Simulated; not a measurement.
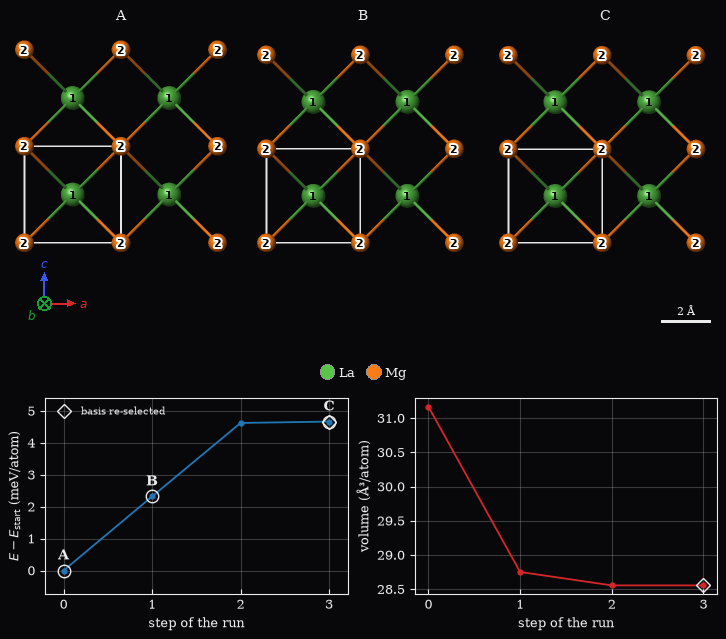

Frames of a relaxation of crystalline LaMg (set up in Pm-3m), marked on the history of the run. A ball-and-stick model of the cell of the calculation, repeated 2 × 1 × 2 with one cell outlined, seen along the b axis.

The run lets cell and atoms move.

Computed with Kohn-Sham DFT of a periodic cell, PBEsol, built-in PAW.

The input:
```yaml
crystal:
  lattice:
    - [3.965, 0.0, 0.0]
    - [0.0, 3.965, 0.0]
    - [0.0, 0.0, 3.965]
  atoms:
    - { symbol: La, position: [0.5, 0.5, 0.5] }
    - { symbol: Mg, position: [0.0, 0.0, 0.0] }
hamiltonian:
  xc: pbesol
  pseudopotentials: { kind: paw }
kpoints:
  mp_grid: { grid: [7, 7, 7] }
scf:
  occupations: { method: fermi_dirac, width: 0.05 }
output:
  forces: true
  stress: true
  eigenvalues: true
  write_density: true
  write_potential: true
  elf: true
  volumetric_format: npy
relax:
  f_tol: 0.01
  max_steps: 40
  cell: { stress_tol: 0.05, p_target: 2.0 }
```

Run as
```bash
dft run input.yaml --threads 2 --pin off --max-ram 5632MiB --backend cpu --events-out ev --progress --plain --runs-dir out
```

**What happens along the run?**

No atom moves by more than 0.005 Å relative to the cell. The volume changes by −8.4 %, with a = b = c 3.965 → 3.851 Å (−2.9 %). Some distances before and after: La1–Mg2 3.434 → 3.335 Å. The space group stays Pm-3m (No. 221). The energy rises by 4.7 meV per atom in 2 accepted moves (3 points after the start). With the target pressure of 2 GPa, the enthalpy E + pV changes by −27.9 meV per atom. All forces vanish by symmetry, so only the cell relaxes. Pressure: −1.25 GPa at the start and 2.03 GPa at the end. The SCF was repeated once at an unchanged geometry on a basis and grid sized afresh for the cell, which shifted the energy by less than 0.05 meV per atom at most. The run took 3.8 s on 2 threads of Arm Neoverse V1, with other jobs on the host, peak memory 0.33 GiB. Energy changes below include the shifts from bases selected anew. From step 0 to 1: volume −7.8 %, energy +2.3 meV per atom. From step 1 to 3: volume −0.7 %, energy +2.3 meV per atom.

```
step  E − E(0), meV/atom  pressure, GPa  volume, Å³/atom                      note
   0                0.00          -1.25           31.167                          
   1                2.32           1.74           28.752                          
   2                4.62           2.03           28.555                          
   3                4.67           2.03           28.555  same geometry, new basis
```
